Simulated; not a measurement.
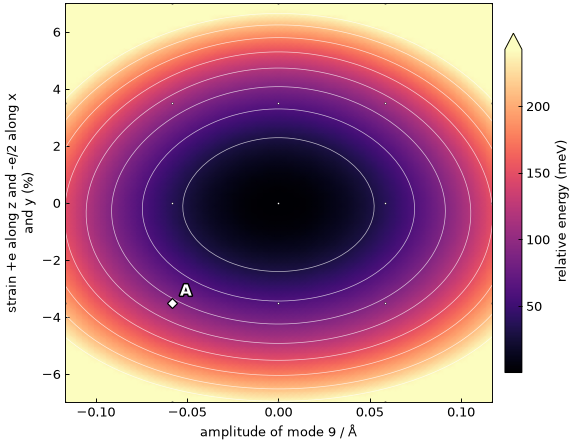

TiAl₃ (I4/mmm, No. 139; 4 atoms in the cell). The energy is mapped over a normal mode and a strain (zone-centre modes of the 4-atom cell of this scan) (x along [1 0 0], y along [0 1 0], z along [0 0 1] of the conventional cell). Coordinates scanned: (1) amplitude of mode 9 (331 cm⁻¹), largest displacement in the unstrained cell; (2) strain +e along z and -e/2 along x and y. Nothing is relaxed (the pattern is fixed in fractional coordinates). Grid: 5 × 5 points; 15 points were computed and 10 follow by symmetry. Points are written as (first, second). Energies are in meV per cell, from the lowest grid point. The calculation used an electronic-structure code, DFT PBE, scalar-relativistic, plane waves, PAW. Settings: cutoff 520 eV, k-mesh 14×14×14, gaussian smearing 0.15 eV, no spin polarisation.

In the figure: a smooth colour map with a few white contour lines, dots at the grid points, one colour for all values above the top of the scale, the point A. Between grid points the surface is interpolated.

Q: Which way does the force act at A, and how strong is it?

A: A, at (−0.059 Å, −3.5 %), is not a stationary point. The computed force is 1100 meV for each Å towards larger values of the first coordinate and 34 meV for each 1 % towards larger values of the second coordinate.

PAW datasets: the set soft_1.

The run behind this (4 atoms in its input) took 12 min (wall time) on 2 threads of Arm Neoverse N1. Command: `dft run input.yaml --threads 2 --pin off --max-ram 4096MiB --backend cpu --events-out ev --progress --plain --runs-dir out`. The host was shared, and the program was a development build.
